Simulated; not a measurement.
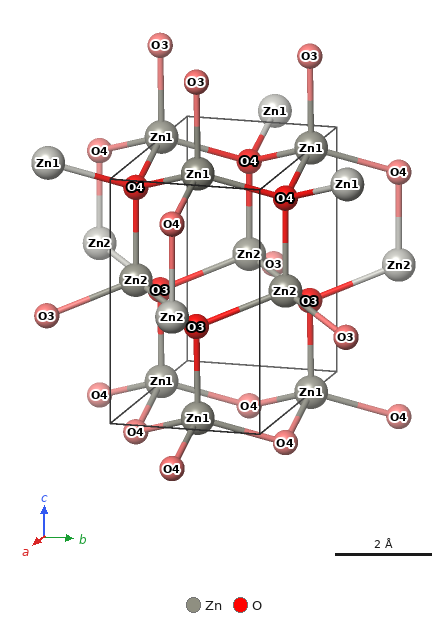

**Figure 1.** The structure (ball-and-stick view of the cell 2 times as large as that of the calculation, set on its symmetry axes, seen slightly off an axis; neighbours outside the cell are drawn fainter; atoms are numbered from 1 in the order of the input). Near neighbours in the crystal (not all of them lie inside the picture): Zn has 4 O at 1.90 to 2.05 Å; O has 4 Zn at 1.90 to 2.05 Å.

# Two runs on ZnO

System: ZnO (Cm, 4 atoms in the cell).
Method of the first run: DFT PBE, scalar-relativistic, plane waves, PAW, no spin polarisation.

The structure derives from an entry of the Crystallography Open Database. Text and figures count atoms from 1; the logs count them from 0 in places.

### Input, the first run
```yaml
crystal:
  lattice:
    - [3.2794753195, 0.0, 0.0]
    - [-1.6397376597, 2.8401089378, 0.0]
    - [0.0, 0.0, 5.2931304705]
  atoms:
    - { symbol: Zn, position: [0.3333333333, 0.6666666667, 0.0015026883] }
    - { symbol: Zn, position: [0.6666666667, 0.3333333333, 0.5015026883] }
    - { symbol: O, position: [0.3509382918, 0.7018765837, 0.3805973117] }
    - { symbol: O, position: [0.6666666667, 0.3333333333, 0.8805973117] }
basis:
  ecutwfc: 420
kpoints:
  mp_grid: { grid: [12, 12, 6] }
hamiltonian:
  xc: pbe
scf:
  occupations: { method: gaussian, width: 0.05 }
output:
  forces: true
  stress: true
  eigenvalues: true
```

Command:
```bash
dft run input.yaml --threads 1 --pin off --max-ram 2560MiB --backend cpu --events-out ev --progress --plain --runs-dir out
```

Hardware: 1 thread of Intel Xeon (Sapphire Rapids), 32 GiB of memory available, shared host.

### Output, shortened to warnings, some set-up lines, iterations and results (the first run)
```
Basis set: ecut = 420 eV, 989 PW (Γ), exchange–correlation on 48×48×72 points (8 copies of the dense FFT grid, shifted against one another)
Symmetry: 2 space group operations
k-points: 242 of 864 (time reversal used)
Initial density: superposition of atomic densities (neutral atoms: chi_scale 0, normalization atom), corrected by the library's trained network
[...]
SCF iter   1: F=—  HF=-7773.650266 eV  |F-HF|=—  |Δ(HF+E_count)|=         —  Δρ=6.64e-4  dr2=7.92e-5  ethr=1.77e-3  ⟨swp⟩=6.0  Hψ=23104  notcnv=0
SCF iter   2: F=—  HF=-7773.651754 eV  |F-HF|=—  |Δ(HF+E_count)|=   1.49e-3  Δρ=4.23e-4  dr2=3.08e-5  ethr=2.20e-7  ⟨swp⟩=3.0  Hψ=14473  notcnv=0
SCF iter   3: F=—  HF=-7773.651822 eV  |F-HF|=—  |Δ(HF+E_count)|=   6.83e-5  Δρ=2.49e-4  dr2=1.35e-5  ethr=8.55e-8  ⟨swp⟩=2.0  Hψ=9196  notcnv=0
SCF iter   4: F=—  HF=-7773.651865 eV  |F-HF|=—  |Δ(HF+E_count)|=   4.29e-5  Δρ=8.45e-5  dr2=1.76e-6  ethr=3.76e-8  ⟨swp⟩=2.0  Hψ=8733  notcnv=0
SCF iter   5: F=—  HF=-7773.651872 eV  |F-HF|=—  |Δ(HF+E_count)|=   6.47e-6  Δρ=2.21e-5  dr2=1.39e-7  ethr=4.89e-9  ⟨swp⟩=2.0  Hψ=9325  notcnv=0
SCF iter   6: F=-7773.651872 eV  HF=-7773.651872 eV  |F-HF|=6.93e-8  |Δ(HF+E_count)|=   5.72e-7  Δρ=1.65e-5  dr2=9.55e-8  ethr=2.78e-10  ⟨swp⟩=5.4  Hψ=24217  notcnv=0
SCF 1 converged in 6 iterations: F = -7773.651872 eV  dr2 = 9.55e-8
SCF converged after 6 iterations
Free energy (F): -7773.651872 eV
Harris-Foulkes:  -7773.651872 eV  (|F-HF|=6.93e-8)
Internal energy: -7773.651872 eV  (E = F + TS)
E sigma→0 (E₀):  -7773.651872 eV
Fermi energy:    7.084762 eV
--- Per-component energies (eV) ---
  E_band       = 50.723166
  E_kinetic    = 610.129875
  E_local      = -4057.735252  (includes V_loc(G=0)·N_el)
  E_nonlocal   = 1335.200806
  E_hartree    = 1665.951577
  E_xc         = -419.340904
  E_vxc        = -289.013287  (∫ρ·V_xc dr)
  E_paw        = -3980.585587  (= ΣΔE_a)
  E_vpaw       = -879.769034  (= ΣTr[D̂ρ^β])
  E_aug_tail   = 0.004163  (compensation charges beyond the density's cutoff)
  E_ewald      = -2927.276549
  E_smearing   = -0.000000  (= −TS)
  E_closure    = -0.000000  (closes the sum)
  Σ components = -7773.651872   (vs F -7773.651872, Δ=0.00e0)
--- Forces (eV/Å), atoms counted from 1 ---
  atom   1  Zn     0.00000000     0.01542437     0.01423447
  atom   2  Zn     0.00000000     0.78180615     0.08594553
  atom   3  O     -0.00000000    -0.88822334    -0.10602367
  atom   4  O      0.00000000     0.09099271     0.00577826
  max |Σ_I F_I| component: 6.54e-5 eV/Å
--- Stress (GPa, compression-positive) ---
       -1.923061       0.000000       0.000000
        0.000000       3.051941       1.540677
        0.000000       1.540675       0.159307
  P = ⅓ Tr σ = 0.4294 GPa (4.294 kbar)
```

The input of the second run differs as follows (lines with − go, lines with + come):
```diff
-basis:
-  ecutwfc: 420
+  convergence: { dr2_threshold: 1.0e-06 }
+accuracy: high
```

How does the second run compare with the first run?

The energy doesn't change within 0.01 meV per atom. The number of SCF iterations is the same.

### Output, shortened to warnings, some set-up lines, iterations and results (the second run)
```
Warning: scf.convergence.dr2_threshold = 1e-6 eV is looser than this run's default, which is 1e-7 eV or tighter. The error in the forces grows as the threshold's square root, so leave the key out unless less accurate forces are enough
Warning: output.stress: scf.convergence.dr2_threshold = 1e-6 eV is looser than the 4e-10 eV advised for a printed stress (1e-10 eV for each atom of the cell: 4). What an SCF threshold leaves in a stress goes as its square root, and in the free energy as the threshold itself, and one threshold admits the most on a small cell: of the crystals measured, under no hybrid functional and no lock of the …
Basis set: ecut = 420 eV, 989 PW (Γ), exchange–correlation on 50×50×90 points (8 copies of the dense FFT grid, shifted against one another)
Symmetry: 2 space group operations
k-points: 242 of 864 (time reversal used)
Initial density: superposition of atomic densities (neutral atoms: chi_scale 0, normalization atom), corrected by the library's trained network
[...]
SCF iter   1: F=—  HF=-7773.650280 eV  |F-HF|=—  |Δ(HF+E_count)|=         —  Δρ=6.63e-4  dr2=7.88e-5  ethr=1.77e-3  ⟨swp⟩=6.0  Hψ=23108  notcnv=0
SCF iter   2: F=—  HF=-7773.651754 eV  |F-HF|=—  |Δ(HF+E_count)|=   1.47e-3  Δρ=4.26e-4  dr2=3.15e-5  ethr=2.19e-7  ⟨swp⟩=3.0  Hψ=14493  notcnv=0
SCF iter   3: F=—  HF=-7773.651822 eV  |F-HF|=—  |Δ(HF+E_count)|=   6.78e-5  Δρ=2.50e-4  dr2=1.36e-5  ethr=8.76e-8  ⟨swp⟩=2.0  Hψ=9196  notcnv=0
SCF iter   4: F=—  HF=-7773.651866 eV  |F-HF|=—  |Δ(HF+E_count)|=   4.37e-5  Δρ=8.20e-5  dr2=1.67e-6  ethr=3.77e-8  ⟨swp⟩=2.0  Hψ=8785  notcnv=0
SCF iter   5: F=-7773.651872 eV  HF=-7773.651872 eV  |F-HF|=4.11e-7  |Δ(HF+E_count)|=   5.97e-6  Δρ=2.13e-5  dr2=1.33e-7  ethr=4.65e-9  ⟨swp⟩=2.0  Hψ=9287  notcnv=0
SCF iter   6: F=-7773.651872 eV  HF=-7773.651872 eV  |F-HF|=6.71e-8  |Δ(HF+E_count)|=   5.53e-7  Δρ=1.58e-5  dr2=8.68e-8  ethr=3.71e-10  ⟨swp⟩=2.1  Hψ=20002  notcnv=0
SCF 1 converged in 6 iterations: F = -7773.651872 eV  dr2 = 8.68e-8
SCF converged after 6 iterations
Free energy (F): -7773.651872 eV
Harris-Foulkes:  -7773.651872 eV  (|F-HF|=6.71e-8)
Internal energy: -7773.651872 eV  (E = F + TS)
E sigma→0 (E₀):  -7773.651872 eV
Fermi energy:    7.084730 eV
--- Per-component energies (eV) ---
  E_band       = 50.722449
  E_kinetic    = 610.130868
  E_local      = -4057.737739  (includes V_loc(G=0)·N_el)
  E_nonlocal   = 1335.201335
  E_hartree    = 1665.953072
  E_xc         = -419.340984
  E_vxc        = -289.013388  (∫ρ·V_xc dr)
  E_paw        = -3980.586038  (= ΣΔE_a)
  E_vpaw       = -879.769911  (= ΣTr[D̂ρ^β])
  E_aug_tail   = 0.004163  (compensation charges beyond the density's cutoff)
  E_ewald      = -2927.276549
  E_smearing   = -0.000000  (= −TS)
  E_closure    = -0.000000  (closes the sum)
  Σ components = -7773.651872   (vs F -7773.651872, Δ=0.00e0)
--- Forces (eV/Å), atoms counted from 1 ---
  atom   1  Zn     0.00000000     0.01542410     0.01423656
  atom   2  Zn     0.00000000     0.78179610     0.08594840
  atom   3  O     -0.00000000    -0.88821534    -0.10602312
  atom   4  O      0.00000000     0.09099427     0.00577832
  max |Σ_I F_I| component: 5.98e-5 eV/Å
--- Stress (GPa, compression-positive) ---
       -1.923256       0.000000       0.000000
        0.000000       3.051690       1.540654
        0.000000       1.540653       0.159076
  P = ⅓ Tr σ = 0.4292 GPa (4.292 kbar)
```

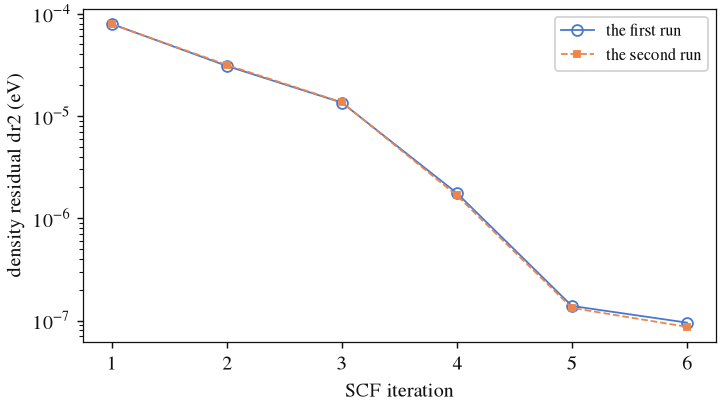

**Figure 2.** Convergence of the two runs: density residual dr2 against the SCF iteration. The first run takes 6 iterations in all, and the second run takes 6.

### The two runs side by side

| quantity | the first run | the second run |
| --- | --- | --- |
| outcome | converged | converged |
| free energy per atom (eV) | −1943.4130 | −1943.4130 |
| gap on the mesh (eV) | 0.75 | 0.75 |
| pressure (GPa) | 0.43 | 0.43 |
| largest force (eV/Å) | 0.895 | 0.895 |
| SCF iterations | 6 | 6 |
| irreducible k-points | 242 | 242 |
| plane waves at Γ | 989 | 989 |
| wall time (shared host) | 17 s | 17 s |

For the second run: Warnings: the SCF threshold is loose for the printed forces; the SCF threshold is looser than advised for the printed stress.
